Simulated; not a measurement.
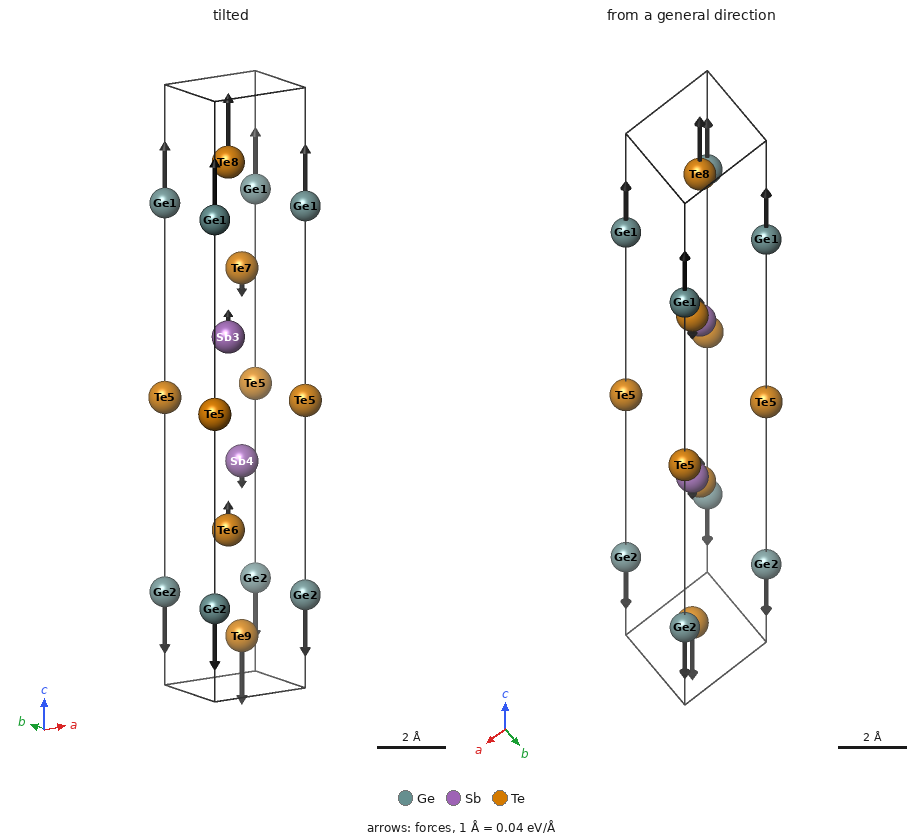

Crystal structure, spheres-only style, seen slightly off an axis and from a general direction. Lines trace the edges of the simulation cell. The arrows are the computed forces on the atoms.

System: Ge$_{2}$Sb$_{2}$Te$_{5}$. Results below were computed with DFT PBEsol, scalar-relativistic, plane waves, PAW; the settings were a cutoff energy of 420 eV, Brillouin-zone sampling on an 11×11×3 mesh, Gaussian smearing of 0.15 eV, no spin polarisation.

### Judging by the arrows, is the geometry relaxed?

No. The atoms still feel forces of up to about 0.064 eV/Å, above a usual threshold of 0.01 to 0.03 eV/Å.

The model was built from a structure listed in the Materials Project. The crystal was then opened or pressed together across a cut. The program was used for an electronic-structure calculation on it.

Run time: the PBEsol single point behind this (9 atoms in its input) took 27 s of wall time on 2 threads of Intel Xeon Platinum 8375C (Ice Lake), with a peak memory of 1.1 GiB. The host was shared, and the program was a development build.
